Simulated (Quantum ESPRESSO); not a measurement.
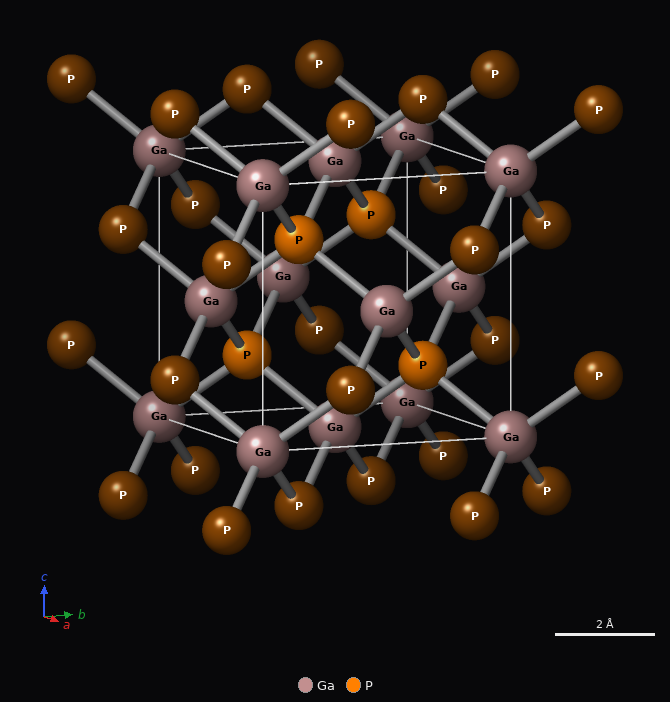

The structure as given in the input (ball-and-stick view of the cell 4 times as large as that of the calculation, set on its symmetry axes, seen slightly off an axis; neighbours outside the cell are drawn fainter). An atom can appear more than once, as a periodic image. Near neighbours in the periodic cell (some may lie outside the picture): Ga has 4 P at 2.36 Å; P has 4 Ga at 2.36 Å.

## Run report: GaP, relaxation of cell and atoms (part 1 of 3)

GaP (F-43m, 2 atoms in the cell), computed with Kohn-Sham DFT of a periodic cell, PBE with D3(BJ), PseudoDojo 0.4.1 SR PBE standard, no spin polarisation (Quantum ESPRESSO 7.5).

The structure derives from an entry of the Crystallography Open Database.

Output
```
This program is part of the open-source Quantum ESPRESSO suite
     for quantum simulation of materials; please cite
         "P. Giannozzi et al., J. Phys.:Condens. Matter 21 395502 (2009);
         "P. Giannozzi et al., J. Phys.:Condens. Matter 29 465901 (2017);
         "P. Giannozzi et al., J. Chem. Phys. 152 154105 (2020);
          URL
     in publications or presentations arising from this work. More details at

     Message from routine setup:
     using ibrav=0 with symmetry is DISCOURAGED, use correct ibrav instead

     G-vector sticks info
     --------------------
     sticks:   dense  smooth     PW     G-vecs:    dense   smooth      PW
     Sum        1159    1159    349                26469    26469    4279

     Using Slab Decomposition

     bravais-lattice index     =            0
     lattice parameter (alat)  =       7.2832  a.u.
     unit-cell volume          =     273.1780 (a.u.)^3
     number of atoms/cell      =            2
     number of atomic types    =            2
     number of electrons       =        18.00
     number of Kohn-Sham states=           15
     kinetic-energy cutoff     =      80.0000  Ry
     charge density cutoff     =     320.0000  Ry
     scf convergence threshold =      4.0E-10
     mixing beta               =       0.5000
     number of iterations used =            8  plain     mixing
     energy convergence thresh.=      1.0E-05
     force convergence thresh. =      4.0E-04
     press convergence thresh. =      3.0E-01
     Exchange-correlation= PBE
                           (   1   4   3   4   0   0   0)
     nstep                     =           40

     celldm(1)=   7.283166  celldm(2)=   0.000000  celldm(3)=   0.000000
     celldm(4)=   0.000000  celldm(5)=   0.000000  celldm(6)=   0.000000

     crystal axes: (cart. coord. in units of alat)
               a(1) = (   0.000000   0.707107   0.707107 )
               a(2) = (   0.707107   0.000000   0.707107 )
               a(3) = (   0.707107   0.707107   0.000000 )

     reciprocal axes: (cart. coord. in units 2 pi/alat)
               b(1) = ( -0.707107  0.707107  0.707107 )
               b(2) = (  0.707107 -0.707107  0.707107 )
               b(3) = (  0.707107  0.707107 -0.707107 )

     PseudoPot. # 1 for Ga read from file:
     Ga.upf
     Pseudo is Norm-conserving + core correction, Zval = 13.0
     Generated using ONCVPSP code by D. R. Hamann
     Using radial grid of 1902 points,  6 beta functions with:
                l(1) =   0
                l(2) =   0
                l(3) =   1
                l(4) =   1
                l(5) =   2
                l(6) =   2

     PseudoPot. # 2 for P  read from file:
     P.upf
     Pseudo is Norm-conserving + core correction, Zval =  5.0
     Generated using ONCVPSP code by D. R. Hamann
     Using radial grid of 1298 points,  6 beta functions with:
                l(1) =   0
                l(2) =   0
                l(3) =   1
                l(4) =   1
                l(5) =   2
                l(6) =   2

     atomic species   valence    mass     pseudopotential
     Ga               13.00    69.72300     Ga( 1.00)
     P                 5.00    30.97380     P ( 1.00)

     24 Sym. Ops. (no inversion) found

   Cartesian axes

     site n.     atom                  positions (alat units)
         1        Ga     tau(   1) = (   0.0000000   0.0000000   0.0000000  )
         2        P      tau(   2) = (   1.0606602   1.0606602   1.0606602  )

     --------------------------------------------
     DFT-D3 Dispersion Correction (3-body terms):
     --------------------------------------------
       Reference C6 values for interpolation:

         atom   Coordination number   C6
         P          0.000           383.38
         P          0.995           361.25
         P          2.010           351.11
         P          2.986           303.38
         Ga         0.000           967.50
         Ga         0.960           843.30
         Ga         1.931           515.75
         Ga         2.923           344.63

       Values used:

         atom   Coordination number  R0_AB[au]  C6      C8
         Ga         4.320            3.740    344.63  38742.75
         P          4.257            3.309    303.38  16807.02

         Molecular C6 ( Ry / a.u.^6 ) =      1294.24

     number of k points=    29  Fermi-Dirac smearing, width (Ry)=  0.0037
                       cart. coord. in units 2pi/alat
        k(    1) = (   0.0000000   0.0000000   0.0000000), wk =   0.0039062
        k(    2) = (   0.0883883   0.0883883  -0.0883883), wk =   0.0312500
        k(    3) = (   0.1767767   0.1767767  -0.1767767), wk =   0.0312500
        k(    4) = (   0.2651650   0.2651650  -0.2651650), wk =   0.0312500
        k(    5) = (  -0.3535534  -0.3535534   0.3535534), wk =   0.0156250
        k(    6) = (   0.1767767   0.0000000   0.0000000), wk =   0.0234375
        k(    7) = (   0.2651650   0.0883883  -0.0883883), wk =   0.0937500
        k(    8) = (   0.3535534   0.1767767  -0.1767767), wk =   0.0937500
        k(    9) = (  -0.2651650  -0.4419417   0.4419417), wk =   0.0937500
        k(   10) = (  -0.1767767  -0.3535534   0.3535534), wk =   0.0937500
        k(   11) = (  -0.0883883  -0.2651650   0.2651650), wk =   0.0937500
        k(   12) = (   0.0000000  -0.1767767   0.1767767), wk =   0.0468750
        k(   13) = (   0.3535534   0.0000000   0.0000000), wk =   0.0234375
        k(   14) = (   0.4419417   0.0883883  -0.0883883), wk =   0.0937500
        k(   15) = (  -0.1767767  -0.5303301   0.5303301), wk =   0.0937500
        k(   16) = (  -0.0883883  -0.4419417   0.4419417), wk =   0.0937500
        k(   17) = (   0.0000000  -0.3535534   0.3535534), wk =   0.0468750
        k(   18) = (   0.5303301  -0.0000000   0.0000000), wk =   0.0234375
        k(   19) = (  -0.0883883  -0.6187184   0.6187184), wk =   0.0937500
        k(   20) = (   0.0000000  -0.5303301   0.5303301), wk =   0.0468750
        k(   21) = (  -0.7071068   0.0000000   0.0000000), wk =   0.0117188
        k(   22) = (   0.3535534   0.1767767   0.0000000), wk =   0.0937500
        k(   23) = (  -0.2651650  -0.4419417   0.6187184), wk =   0.1875000
        k(   24) = (  -0.1767767  -0.3535534   0.5303301), wk =   0.0937500
        k(   25) = (  -0.1767767  -0.5303301   0.7071068), wk =   0.0937500
        k(   26) = (  -0.0883883  -0.4419417   0.6187184), wk =   0.1875000
        k(   27) = (   0.0000000  -0.3535534   0.5303301), wk =   0.0937500
        k(   28) = (  -0.7071068   0.1767767  -0.0000000), wk =   0.0468750
        k(   29) = (  -0.7071068   0.3535534   0.0000000), wk =   0.0234375

     Dense  grid:    26469 G-vectors     FFT dimensions: (  45,  45,  45)

     Initial potential from superposition of free atoms

     starting charge      17.9972, renormalised to      18.0000
     Starting wfcs are   13 randomized atomic wfcs +    2 random wfcs

     Self-consistent Calculation

     iteration #  1     ecut=    80.00 Ry     beta= 0.50
     Davidson diagonalization with overlap
     ethr =  1.00E-02,  avg # of iterations =  4.5

     Threshold (ethr) on eigenvalues was too large:
     Diagonalizing with lowered threshold

     Davidson diagonalization with overlap
     ethr =  4.09E-04,  avg # of iterations =  2.2

     total energy              =    -166.88949539 Ry
     estimated scf accuracy    <       0.07349397 Ry

     iteration #  2     ecut=    80.00 Ry     beta= 0.50
     Davidson diagonalization with overlap
     ethr =  4.08E-04,  avg # of iterations =  2.0

     total energy              =    -166.90110891 Ry
     estimated scf accuracy    <       0.00655354 Ry

     iteration #  3     ecut=    80.00 Ry     beta= 0.50
     Davidson diagonalization with overlap
     ethr =  3.64E-05,  avg # of iterations =  4.5

     total energy              =    -166.90137390 Ry
     estimated scf accuracy    <       0.00125165 Ry

     iteration #  4     ecut=    80.00 Ry     beta= 0.50
     Davidson diagonalization with overlap
     ethr =  6.95E-06,  avg # of iterations =  2.7

     total energy              =    -166.90142196 Ry
     estimated scf accuracy    <       0.00001269 Ry

     iteration #  5     ecut=    80.00 Ry     beta= 0.50
     Davidson diagonalization with overlap
     ethr =  7.05E-08,  avg # of iterations =  3.2

     total energy              =    -166.90142637 Ry
     estimated scf accuracy    <       0.00000175 Ry

     iteration #  6     ecut=    80.00 Ry     beta= 0.50
     Davidson diagonalization with overlap
     ethr =  9.70E-09,  avg # of iterations =  2.0

     total energy              =    -166.90142680 Ry
     estimated scf accuracy    <       0.00000004 Ry

     iteration #  7     ecut=    80.00 Ry     beta= 0.50
     Davidson diagonalization with overlap
     ethr =  2.10E-10,  avg # of iterations =  3.0

     total energy              =    -166.90142682 Ry
     estimated scf accuracy    <       0.00000001 Ry

     iteration #  8     ecut=    80.00 Ry     beta= 0.50
     Davidson diagonalization with overlap
     ethr =  6.63E-11,  avg # of iterations =  2.0

     total energy              =    -166.90142682 Ry
     estimated scf accuracy    <       0.00000001 Ry

     iteration #  9     ecut=    80.00 Ry     beta= 0.50
     Davidson diagonalization with overlap
     ethr =  5.82E-11,  avg # of iterations =  2.0

     End of self-consistent calculation

          k = 0.0000 0.0000 0.0000 (  3287 PWs)   bands (ev):

    -6.9515  -6.9515  -6.9515  -6.8542  -6.8542  -4.8798   7.6130   7.6130
     7.6130   9.4313  11.5042  11.5042  11.5042  16.4257  17.3434

          k = 0.0884 0.0884-0.0884 (  3311 PWs)   bands (ev):

    -6.9651  -6.9468  -6.9468  -6.8542  -6.8542  -4.6775   5.9843   7.3838
     7.3838  10.0596  11.8531  11.8531  12.0824  16.7379  16.7381

          k = 0.1768 0.1768-0.1768 (  3317 PWs)   bands (ev):

    -6.9951  -6.9369  -6.9369  -6.8528  -6.8528  -4.1046   3.7380   6.9515
     6.9515   9.7681  12.3580  12.3580  13.9594  16.5617  16.5617

          k = 0.2652 0.2652-0.2652 (  3305 PWs)   bands (ev):

    -7.0221  -6.9293  -6.9293  -6.8490  -6.8490  -3.3057   1.8468   6.6168
     6.6168   9.4132  12.4031  12.4031  15.6314  17.4612  17.7499

          k =-0.3536-0.3536 0.3536 (  3316 PWs)   bands (ev):

    -7.0327  -6.9270  -6.9270  -6.8466  -6.8466  -2.8162   0.9825   6.4963
     6.4963   9.2841  12.3322  12.3322  15.9012  18.4970  19.2343

          k = 0.1768 0.0000 0.0000 (  3299 PWs)   bands (ev):

    -6.9739  -6.9424  -6.9424  -6.8582  -6.8510  -4.6104   6.0628   6.9666
     6.9666  10.5865  11.1141  12.4465  12.4465  15.7061  17.5861

          k = 0.2652 0.0884-0.0884 (  3311 PWs)   bands (ev):

    -6.9975  -6.9339  -6.9319  -6.8613  -6.8480  -4.1599   4.3340   6.4802
     6.5120  10.5527  11.5282  13.1782  13.3004  15.6400  17.5908

          k = 0.3536 0.1768-0.1768 (  3300 PWs)   bands (ev):

    -7.0211  -6.9274  -6.9233  -6.8594  -6.8451  -3.4182   2.4294   5.9377
     6.1908  10.3426  12.0386  13.2903  14.0179  17.2609  18.4474

          k =-0.2652-0.4419 0.4419 (  3300 PWs)   bands (ev):

    -7.0340  -6.9246  -6.9204  -6.8534  -6.8453  -2.7374   1.1769   5.5047
     6.1845  10.1955  12.0959  13.0075  15.6146  17.7442  19.5502

          k =-0.1768-0.3536 0.3536 (  3291 PWs)   bands (ev):

    -7.0300  -6.9250  -6.9228  -6.8507  -6.8492  -2.9142   1.4750   5.3509
     6.4534  10.2658  12.2865  12.7800  15.6402  17.2972  18.0664

          k =-0.0884-0.2652 0.2652 (  3310 PWs)   bands (ev):

    -7.0106  -6.9307  -6.9289  -6.8564  -6.8494  -3.6891   3.0310   5.5530
     6.9112  10.5259  12.5300  12.5301  14.0248  15.8509  18.1676

          k = 0.0000-0.1768 0.1768 (  3303 PWs)   bands (ev):

    -6.9845  -6.9414  -6.9373  -6.8570  -6.8514  -4.3511   4.8414   6.2675
     7.3439  10.6306  11.9239  12.0065  13.2114  15.7922  17.0412

          k = 0.3536 0.0000 0.0000 (  3327 PWs)   bands (ev):

    -7.0185  -6.9198  -6.9198  -6.8702  -6.8433  -3.8435   3.9395   5.9324
     5.9324   9.7984  11.3347  14.3589  14.3589  15.4034  18.2871

          k = 0.4419 0.0884-0.0884 (  3311 PWs)   bands (ev):

    -7.0368  -6.9118  -6.9091  -6.8736  -6.8401  -3.2116   2.6572   5.2109
     5.5994   9.9366  11.2683  14.3160  14.9371  17.3975  19.0075

          k =-0.1768-0.5303 0.5303 (  3295 PWs)   bands (ev):

    -7.0442  -6.9129  -6.9050  -6.8686  -6.8415  -2.4946   1.4862   4.3814
     5.5833  10.0763  12.5409  14.2004  14.6742  18.4483  19.3263

          k =-0.0884-0.4419 0.4419 (  3284 PWs)   bands (ev):

    -7.0400  -6.9176  -6.9080  -6.8597  -6.8486  -2.3664   1.3194   3.9439
     5.8850  10.3423  13.2646  14.1937  15.1805  16.8708  17.2734

          k = 0.0000-0.3536 0.3536 (  3310 PWs)   bands (ev):

    -7.0274  -6.9227  -6.9180  -6.8555  -6.8522  -3.0026   2.2064   4.2211
     6.4122  10.7821  13.3107  13.4620  13.8987  15.9078  18.6788

          k = 0.5303-0.0000 0.0000 (  3302 PWs)   bands (ev):

    -7.0551  -6.8963  -6.8963  -6.8838  -6.8357  -2.7203   1.9596   5.1928
     5.1928   9.2577  10.1380  16.5457  16.5457  17.4294  19.2945

          k =-0.0884-0.6187 0.6187 (  3295 PWs)   bands (ev):

    -7.0608  -6.8962  -6.8913  -6.8823  -6.8357  -2.1341   1.1999   4.4706
     5.1062   9.5142  10.4792  16.4414  16.7789  18.7747  19.5546

          k = 0.0000-0.5303 0.5303 (  3282 PWs)   bands (ev):

    -7.0528  -6.9060  -6.8954  -6.8730  -6.8419  -1.9540   1.0706   3.6793
     5.3607   9.8031  12.4135  15.8489  15.8700  16.9105  17.9729

          k =-0.7071 0.0000 0.0000 (  3306 PWs)   bands (ev):

    -7.0687  -6.8898  -6.8864  -6.8864  -6.8325  -1.9184   0.8617   4.9320
     4.9320   9.2694   9.4384  18.1898  18.1898  18.7976  20.5167

          k = 0.3536 0.1768 0.0000 (  3314 PWs)   bands (ev):

    -7.0183  -6.9249  -6.9210  -6.8648  -6.8451  -3.6173   3.2647   5.2189
     6.3454  10.9037  11.7061  13.0387  14.1414  16.1522  18.6853

          k =-0.2652-0.4419 0.6187 (  3296 PWs)   bands (ev):

    -7.0336  -6.9213  -6.9120  -6.8626  -6.8451  -2.8648   1.9131   4.5785
     5.8933  11.0851  12.0619  13.3052  14.7304  17.1658  19.1267

          k =-0.1768-0.3536 0.5303 (  3298 PWs)   bands (ev):

    -7.0393  -6.9208  -6.9088  -6.8590  -6.8468  -2.4109   1.1981   4.4219
     5.6809  11.0684  11.9146  14.0659  15.5254  16.5247  19.5711

          k =-0.1768-0.5303 0.7071 (  3311 PWs)   bands (ev):

    -7.0485  -6.9075  -6.8991  -6.8754  -6.8393  -2.5716   1.7918   4.5529
     5.1256  10.4457  11.0882  14.1659  16.5165  17.6443  19.9390

          k =-0.0884-0.4419 0.6187 (  3298 PWs)   bands (ev):

    -7.0490  -6.9117  -6.8958  -6.8700  -6.8435  -2.0476   1.1922   3.9005
     4.9410  10.8434  12.4925  13.8223  15.7628  17.2706  19.8719

          k = 0.0000-0.3536 0.5303 (  3293 PWs)   bands (ev):

    -7.0428  -6.9172  -6.9002  -6.8643  -6.8475  -2.2307   1.3943   3.7481
     5.2978  11.2338  13.1047  13.2087  15.6997  16.5150  18.2593

          k =-0.7071 0.1768-0.0000 (  3296 PWs)   bands (ev):

    -7.0599  -6.8990  -6.8918  -6.8782  -6.8377  -1.8733   0.9580   4.4514
     4.5256  10.3833  10.5565  16.1044  16.1990  19.1033  19.4624

          k =-0.7071 0.3536 0.0000 (  3268 PWs)   bands (ev):

    -7.0495  -6.9131  -6.8924  -6.8688  -6.8454  -1.8267   1.0686   4.0399
     4.1958  12.3172  12.4757  13.7182  13.7648  19.1987  19.4293

     the Fermi energy is     8.4024 ev

!    total energy              =    -166.90142682 Ry
     estimated scf accuracy    <          2.8E-12 Ry
     smearing contrib. (-TS)   =      -0.00000000 Ry
     internal energy E=F+TS    =    -166.90142682 Ry

     The total energy is F=E-TS. E is the sum of the following terms:
     one-electron contribution =     -76.59653076 Ry
     hartree contribution      =      52.24379279 Ry
     xc contribution           =     -46.02693734 Ry
     ewald contribution        =     -96.47762389 Ry
     DFT-D3 Dispersion         =      -0.04412763 Ry

     convergence has been achieved in   9 iterations

     Forces acting on atoms (cartesian axes, Ry/au):

     atom    1 type  1   force =    -0.00000000    0.00000000    0.00000000
     atom    2 type  2   force =     0.00000000   -0.00000000   -0.00000000

     Total force =     0.000000     Total SCF correction =     0.000000

     Computing stress (Cartesian axis) and pressure

          total   stress  (Ry/bohr**3)                   (kbar)     P=        1.20
   0.00000816   0.00000000   0.00000000            1.20        0.00        0.00
   0.00000000   0.00000816  -0.00000000            0.00        1.20       -0.00
   0.00000000  -0.00000000   0.00000816            0.00       -0.00        1.20

     BFGS Geometry Optimization
     Energy error            =      1.4E-06 Ry
     Gradient error          =      5.8E-33 Ry/Bohr
     Cell gradient error     =      1.2E+00 kbar

     number of scf cycles    =   1
     number of bfgs steps    =   0

     enthalpy           new  =    -166.9014268228 Ry

     new trust radius        =       0.0006747209 bohr
     new conv_thr            =       0.0000000004 Ry

     new unit-cell volume =    273.34526 a.u.^3 (    40.50559 Ang^3 )
     density =      4.12810 g/cm^3

CELL_PARAMETERS (angstrom)
   0.000000000   2.725806260   2.725806260
   2.725806260  -0.000000000   2.725806260
   2.725806260   2.725806260  -0.000000000

ATOMIC_POSITIONS (crystal)
Ga               0.0000000000       -0.0000000000       -0.0000000000
P                0.7500000000        0.7500000000        0.7500000000

     NEW-OLD atomic charge density approx. for the potential
     New effective cutoffs (rho, wfc):  319.53   79.95

     Self-consistent Calculation

     iteration #  1     ecut=    80.00 Ry     beta= 0.50
     Davidson diagonalization with overlap
     ethr =  1.00E-06,  avg # of iterations =  1.0

     Threshold (ethr) on eigenvalues was too large:
     Diagonalizing with lowered threshold

     Davidson diagonalization with overlap
     ethr =  1.18E-09,  avg # of iterations =  3.0
```

The PBE+D3(BJ) cell relaxation behind this (2 atoms in its input) took 96 s (wall time) on one thread of Arm Neoverse V1. The command was `OMP_NUM_THREADS=1 pw.x -in pw.in > pw.out`. The host was shared with other jobs.
